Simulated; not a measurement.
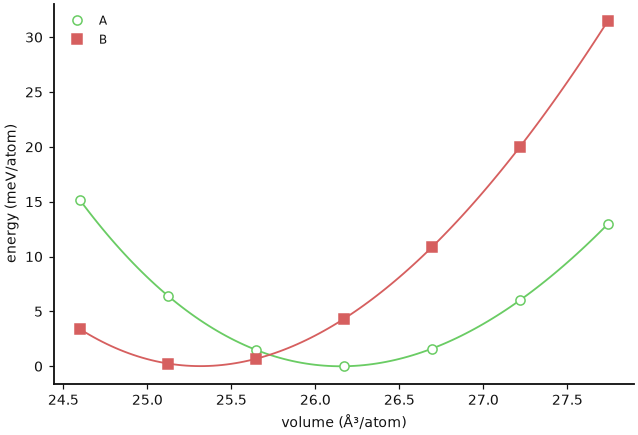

The figure compares two calculations of the energy against volume, each curve from its own zero. The first is for MgSe, space group F-43m (No. 216).

The cell holds 2 atoms.

Computed with an electronic-structure code: all-electron LAPW DFT, no spin polarisation; energies at scaled volumes of the given cell, shape and fractions fixed, counted from the fit's minimum, third-order Birch-Murnaghan fit. Level: PBEsol.

| setting | value |
| --- | --- |
| k mesh | 8×8×8 |
| occupations | Fermi–Dirac |
| smearing width | 0.05 eV |
| potentials | all electron LAPW, scalar relativistic |
| program settings | basis error eV/atom 0.001 |

In the second, the level changes from PBEsol to LDA.

### Which of A and B is the second calculation, and what did the change do?

B. The equilibrium volume falls from 26.15 to 25.32 Å³/atom (−3.2 %) and the bulk modulus rises from 47.5 to 50.7 GPa (+6.7 %).

V0 and the bulk modulus come from third-order Birch–Murnaghan fits.

Wall time of the runs with 2 atoms in the input: LDA equation of state, 70 s; PBEsol equation of state, 78 s. They ran on one thread of Intel Xeon at 2.7 GHz. This isn't a like-for-like benchmark. The hosts were shared, and the program was a development build.
